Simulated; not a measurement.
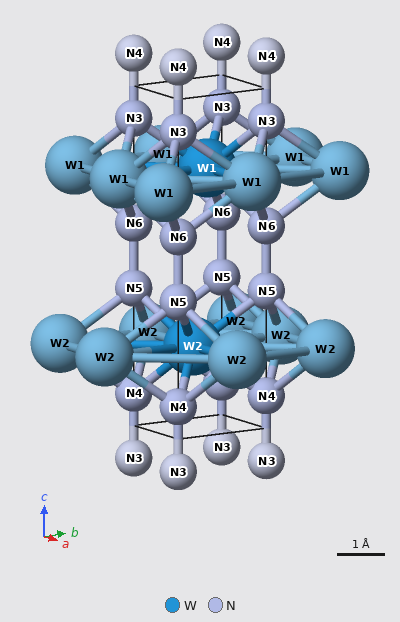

Figure 1. The input geometry (ball-and-stick view of the cell of the calculation, seen slightly off an axis; neighbours outside the cell are drawn fainter; atoms are numbered from 1 in the order of the input). An atom can appear more than once, as a periodic image.

# Single-point calculation, with input and output: WN2

- system: WN2 (6 atoms in the cell)
- method: DFT PBE, scalar-relativistic, plane waves, PAW, PAW set soft_1, no spin polarisation

The structure derives from a Materials Project entry. Figures and captions count atoms from 1; the log counts them from 0 in places.

## The input
```yaml
crystal:
  lattice:
    - [2.9311249841, 0.0, 0.0]
    - [-1.4655624921, 2.5384286979, 0.0]
    - [0.0, 0.0, 7.4221954937]
  atoms:
    - { symbol: W, position: [0.3333333333, 0.6666666667, 0.75] }
    - { symbol: W, position: [0.6666666667, 0.3333333333, 0.25] }
    - { symbol: "N", position: [0.0, 0.0, 0.9045060596] }
    - { symbol: "N", position: [0.0, 0.0, 0.0954939404] }
    - { symbol: "N", position: [0.0, 0.0, 0.4045060596] }
    - { symbol: "N", position: [0.0, 0.0, 0.5954939404] }
basis:
  ecutwfc: 520.0
kpoints:
  mp_grid: { grid: [12, 12, 4] }
hamiltonian:
  xc: pbe
  pseudopotentials: { kind: paw, paw: { folder: soft_1 } }
scf:
  occupations: { method: gaussian, width: 0.05 }
output:
  forces: true
  stress: true
  eigenvalues: true
  write_density: true
  write_potential: true
  elf: true
  volumetric_format: npy
```

Hardware: 2 threads of Arm Neoverse N1, 98 GiB of memory available, shared host.

Launch command:
```bash
dft run input.yaml --threads 2 --pin off --max-ram 4096MiB --backend cpu --events-out ev --progress --plain --runs-dir out
```

## Log
```
Engine: dft, aarch64-unknown-linux-gnu
Pseudopotentials: kind: paw
Pseudopotential: W, paw, valence charge 14, recommended cutoff 420 eV (normal), [file]
Pseudopotential: N, paw, valence charge 5, recommended cutoff 420 eV (normal), [file]
Functional definition: PBE
  parameter kappa = 0.804
  parameter beta = 0.06672455060314922
  exchange = pbe_x(kappa = kappa, mu = beta*pi^2/3)
  correlation = pbe_c(beta = beta)
Crystal: 6 atoms, lattice volume = 55.224 Å³
Basis set: ecut = 520 eV, 1515 PW (Γ), exchange–correlation on 48×48×120 points (8 copies of the dense FFT grid, shifted against one another)
Bands: 30, of which v1, the nominal top of the filled ones, is band 24 counted from 1 (23 counted from 0)
Symmetry: 24 space group operations
Space group: P63/mmc (ITA 194), of the structure as read, at distance tolerance 3.8e-5 Å
k-points: 57 of 576
Non-local potential: W, projectors of the file, l = 0: 3, l = 1: 2, l = 2: 2, l = 3: 1
Non-local potential: N, projectors of the file, l = 0: 2, l = 1: 2, l = 2: 1
PAW form: soft (Blöchl's): semilocal exchange-correlation on the pseudo side does not see the compensation charge
PAW one-centre angular grid: W, 590 points (default); XC on 64 Gauss nodes
PAW one-centre angular grid: N, 110 points (default); XC on 64 Gauss nodes
Initial density: superposition of atomic densities (chi_scale 0.1, normalization cell, long waves kept (reshape's long-wave potential 0.00 eV rms))
Initial wavefunctions: pseudopotential atomic-orbital guess
Functional: x = pbe(κ = 0.804, μ = 0.2195149727645171), c = pbe(β = 0.06672455060314922)
SCF iter   1: F=—  HF=-22310.609740 eV  |F-HF|=—  |Δ(HF+E_count)|=         —  Δρ=1.17e-1  dr2=5.77e0  ethr=3.10e-3  ⟨swp⟩=6.0  Hψ=7467  notcnv=0
preconditioner: auto → Resta (q_TF=auto, 2.665 Å⁻¹)  ε∞=6.5  [insulator: Δε(μ)=1.307 eV  Ē_g=12.094 eV  σ=0.050 eV  W_gap=1.00  n_scr=24 (ndim 8)  ℏωp=28.3 eV  f_vac=0.000  D(μ)=0.00/eV (n_scr^D=0)  ε∞_Penn≈6.5]
SCF iter   2: F=—  HF=-22309.175915 eV  |F-HF|=—  |Δ(HF+E_count)|=    1.43e0  Δρ=4.75e-2  dr2=1.01e0  ethr=3.10e-3  ⟨swp⟩=2.0  Hψ=3300  notcnv=0  defer=96
SCF iter   3: F=—  HF=-22308.946520 eV  |F-HF|=—  |Δ(HF+E_count)|=   2.29e-1  Δρ=2.08e-2  dr2=1.98e-1  ethr=2.11e-3  ⟨swp⟩=2.1  Hψ=2562  notcnv=0  defer=96
SCF iter   4: F=—  HF=-22308.915817 eV  |F-HF|=—  |Δ(HF+E_count)|=   3.07e-2  Δρ=4.44e-3  dr2=8.62e-3  ethr=4.12e-4  ⟨swp⟩=2.0  Hψ=2666  notcnv=0  defer=96
SCF iter   5: F=—  HF=-22308.919026 eV  |F-HF|=—  |Δ(HF+E_count)|=   3.21e-3  Δρ=7.28e-4  dr2=2.23e-4  ethr=1.80e-5  ⟨swp⟩=2.2  Hψ=2591  notcnv=0  defer=96
SCF iter   6: F=—  HF=-22308.919272 eV  |F-HF|=—  |Δ(HF+E_count)|=   2.45e-4  Δρ=1.26e-4  dr2=4.53e-6  ethr=4.65e-7  ⟨swp⟩=2.0  Hψ=2540  notcnv=0  defer=96
SCF iter   7: F=—  HF=-22308.919306 eV  |F-HF|=—  |Δ(HF+E_count)|=   3.44e-5  Δρ=1.58e-5  dr2=6.38e-8  ethr=2.08e-10  ⟨swp⟩=13.0  Hψ=13841  notcnv=0
SCF iter   8: F=-22308.919306 eV  HF=-22308.919306 eV  |F-HF|=1.10e-9  |Δ(HF+E_count)|=   1.41e-7  Δρ=2.09e-6  dr2=1.18e-9  ethr=1.33e-10  ⟨swp⟩=6.1  Hψ=10488  notcnv=0
SCF 1 converged in 8 iterations: F = -22308.919306 eV  dr2 = 1.18e-9
  greatest PAW one-centre occupation: 0.999 electrons in one spin orbital (limit 2), on the W atom at site 1 (counted from 0), in its partial waves of l = 0
SCF converged after 8 iterations
Free energy (F): -22308.919306 eV
Harris-Foulkes:  -22308.919306 eV  (|F-HF|=1.10e-9)
Internal energy: -22308.919306 eV  (E = F + TS)
E sigma→0 (E₀):  -22308.919306 eV
Fermi energy:    18.889608 eV
--- Per-component energies (eV) ---
  E_band       = -140.947372
  E_kinetic    = 1374.227730
  E_local      = -1904.208103  (includes V_loc(G=0)·N_el)
  E_nonlocal   = 89.092897
  E_hartree    = 736.945235
  E_xc         = -775.670532
  E_vxc        = -767.533751  (∫ρ·V_xc dr)
  E_paw        = -17668.602299  (= ΣΔE_a)
  E_vpaw       = -406.416618  (= ΣTr[D̂ρ^β])
  E_aug_tail   = -0.000044  (compensation charges beyond the density's cutoff)
  E_ewald      = -4160.704191
  E_smearing   = -0.000000  (= −TS)
  E_closure    = 0.000000  (closes the sum)
  Σ components = -22308.919306   (vs F -22308.919306, Δ=0.00e0)
--- Forces (eV/Å), atoms counted from 1 ---
  atom   1  W     -0.00000000     0.00000000     0.00000000
  atom   2  W      0.00000000    -0.00000000     0.00000000
  atom   3  N      0.00000000     0.00000000     2.11363988
  atom   4  N     -0.00000000    -0.00000000    -2.11363988
  atom   5  N     -0.00000000    -0.00000000     2.11363988
  atom   6  N      0.00000000     0.00000000    -2.11363988
  max |Σ_I F_I| component: 4.44e-16 eV/Å
--- Stress (GPa, compression-positive) ---
       16.133649       0.000000       0.000000
       -0.000000      16.133649       0.000000
        0.000000       0.000000      45.450329
  P = ⅓ Tr σ = 25.9059 GPa (259.059 kbar)
--- Band table (eV; the first three rows and the last of 57) ---
  k-point 0: bands = ["-56.0812", "-56.0806", "-20.3895", "-20.3361", "-20.1608", "-20.1608", "-20.1607", "-20.1607", "-2.5994", "-1.2635", "1.9765", "6.7922", "6.8646", "11.6764", "11.6764", "12.9943", "12.9943", "13.2697", "13.4337", "13.4337", "15.6905", "15.8954", "15.8954", "17.9041", "20.5081", "20.5081", "21.5324", "21.5324", "21.7283", "22.5247"]
  k-point 1: bands = ["-56.0811", "-56.0807", "-20.3818", "-20.3440", "-20.1608", "-20.1608", "-20.1608", "-20.1608", "-2.4573", "-1.5481", "2.4786", "5.1448", "8.6320", "11.7716", "11.7716", "12.2526", "12.5221", "12.5221", "14.0467", "14.0467", "15.5983", "15.5983", "16.4402", "17.8018", "20.6224", "20.6224", "21.3400", "21.3400", "21.7600", "22.6487"]
  k-point 2: bands = ["-56.0809", "-56.0809", "-20.3629", "-20.3629", "-20.1608", "-20.1608", "-20.1608", "-20.1608", "-2.0634", "-2.0634", "3.6501", "3.6501", "10.4870", "10.4870", "12.0565", "12.0565", "12.0565", "12.0565", "14.8835", "14.8835", "14.8835", "14.8835", "17.3556", "17.3556", "20.9451", "20.9451", "20.9451", "20.9451", "22.0045", "22.0045"]
  k-point 56: bands = ["-56.0163", "-56.0163", "-20.8301", "-20.8301", "-20.6871", "-20.6871", "-20.1649", "-20.1649", "-0.9963", "-0.9963", "4.7556", "4.7556", "9.5734", "9.5734", "10.1250", "10.1250", "11.6138", "11.6138", "13.4621", "13.4621", "15.8872", "15.8872", "18.1312", "18.1312", "19.6481", "19.6481", "22.1134", "22.1134", "24.3569", "24.3569"]
```

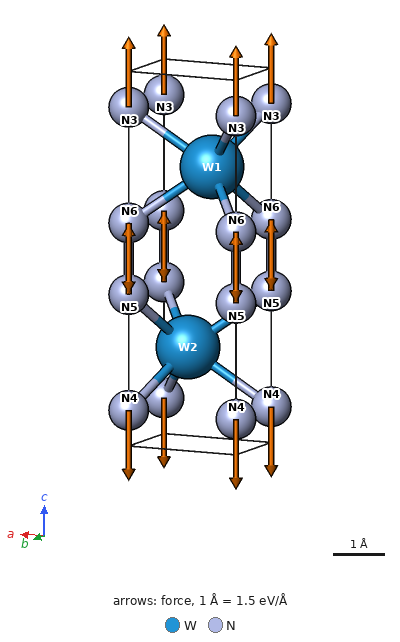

Figure 2. Forces on the atoms as orange arrows (ball-and-stick view of the cell of the calculation, seen at an oblique angle; atoms are numbered from 1 in the order of the input). The largest act on all 4 N atoms (2.11 eV/Å). The geometry is not a stationary point of this energy.

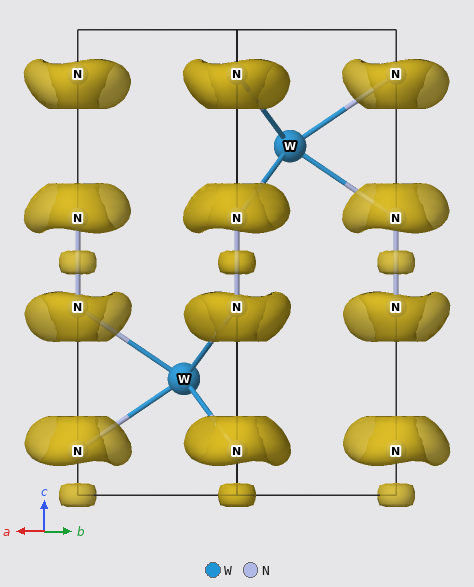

Figure 3. Isosurface of the ELF at 0.75 (yellow), seen along [110]. Only the valence region is drawn (cores and ρ < 0.01 e/Å³ removed). Sticks mark near contacts. The outline is the cell set on symmetry axes. Along the contacts the grid gives the following. W–N (2.04 Å): the ELF is about 0.30 at the midpoint. In a PAW calculation such maps are meaningful between the atoms, not at the nuclei.

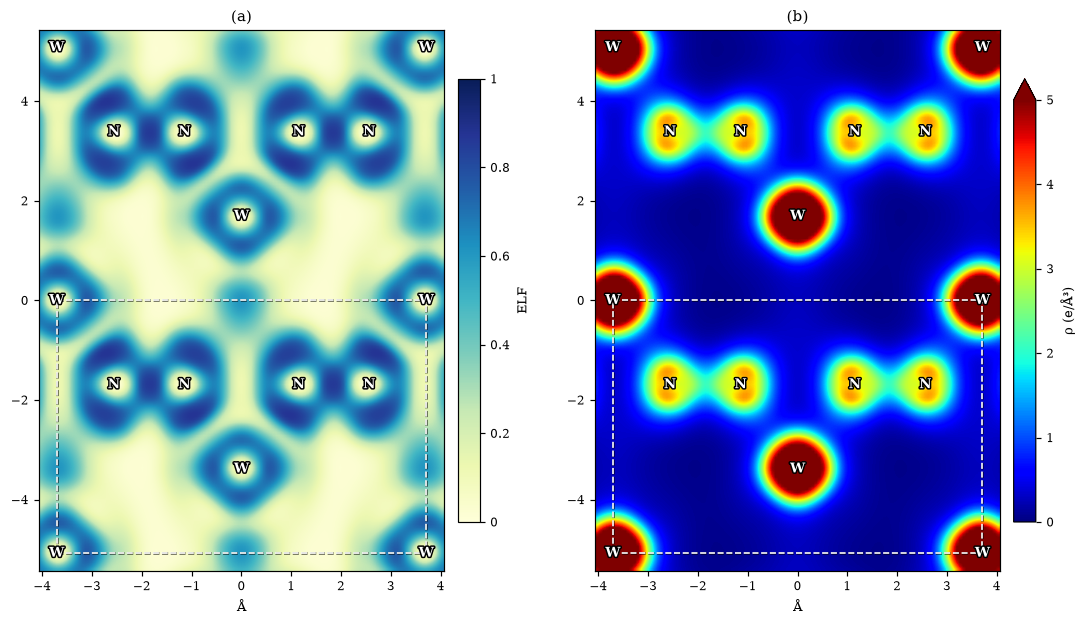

Figure 4. (a) electron localisation function; (b) valence charge density (pseudo) on the (110) plane of the conventional cell. The section cuts through W and N sites. N–N (1.42 Å): the density is about 2.1 e/Å³ at the midpoint; the ELF peaks at about 0.85 between the atoms, which marks a covalent bond. W–N (2.04 Å): ρ at the midpoint is about 0.87 e/Å³; the ELF is about 0.30 at the midpoint. Away from the nuclei the density in this plane falls to 0.06 e/Å³ at its lowest. The ELF has a maximum of about 0.60 in the space between the atoms. The strong features right at W lie inside the PAW spheres (semicore, d or f shells) and say nothing about bonding.

## Summary

| quantity | value |
| --- | --- |
| outcome | converged |
| space group (tolerance 0.01 Å) | P6₃/mmc (194) |
| electrons treated | 48 |
| free energy | −22308.9193 eV |
| Fermi energy | 18.890 eV |
| gap on the k-point mesh | 1.52 eV |
| pressure | 25.91 GPa |
| largest force (length of the vector) | 2.114 eV/Å |
| wall time | 9.9 s (CPU time 19 s) |
| peak memory | 0.4 GiB |

## Notes

Spin–orbit coupling is left out, which matters for W.
